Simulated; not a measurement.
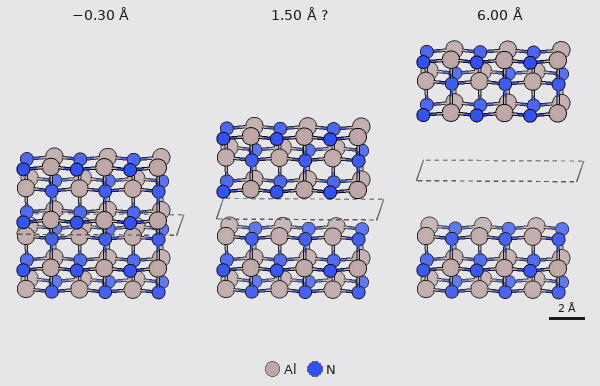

A scan of crystalline AlN (F-43m): the crystal is pulled apart rigidly along the normal of the (0 −1 1) plane of the conventional cell, at a cut between a plane of Al/N below and one of Al/N above, 1.56 Å apart. One cut stands in each cell, which starts 9.3 Å high; nothing is relaxed, and the dashed outline marks the cut. A ball-and-stick model of the layers on both sides of the cut, seen from the side, nearly along the cut plane.

Theory: DFT PBE, scalar-relativistic, plane waves, PAW. Settings: plane-wave cutoff 420 eV; k-point mesh 5 × 7 × 3; occupations gaussian; smearing width 0.05 eV; no spin polarisation. Energies (free energies at the smearing named) are counted from the relaxed crystal.

```tsv
opening (Å)	ΔE per area (J/m²)
−0.30	1.38
−0.15	0.29
0.00	0.00
0.25	0.49
0.50	1.44
0.75	2.44
1.00	3.31
1.50	?
2.00	5.09
3.00	5.49
4.50	5.57
6.00	5.58
```

> Estimate the missing energy from the other rows, and compare with the calculation.

A straight line between the two neighbours gives 4.20 J/m². A cubic through the four nearest rows (0.75, 1.00, 2.00, 3.00) gives, with Lagrange weights, (−0.5333)(2.44) + (1.1250)(3.31) + (0.4500)(5.09) + (−0.0417)(5.49) = 4.48 J/m². The calculation gives 4.49 J/m², so the cubic is 0.01 J/m² too low and the straight line 0.29 J/m² too low, as the curve bends downwards here.

The whole profile:

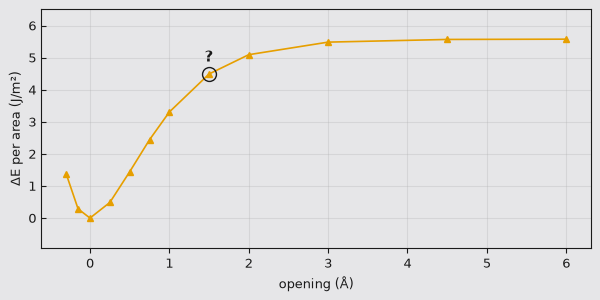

Timing: 12 of the runs behind this (PBE single point; inputs of 12 atoms) took 4 to 7.6 s of wall time each (median 4.8 s), on 2 threads of Arm Neoverse V2. Launch command: `dft run input.yaml --threads 2 --pin off --max-ram 5120MiB --backend cpu --events-out ev --progress --plain --runs-dir out`. The hosts were shared with other jobs. The program was a development build.
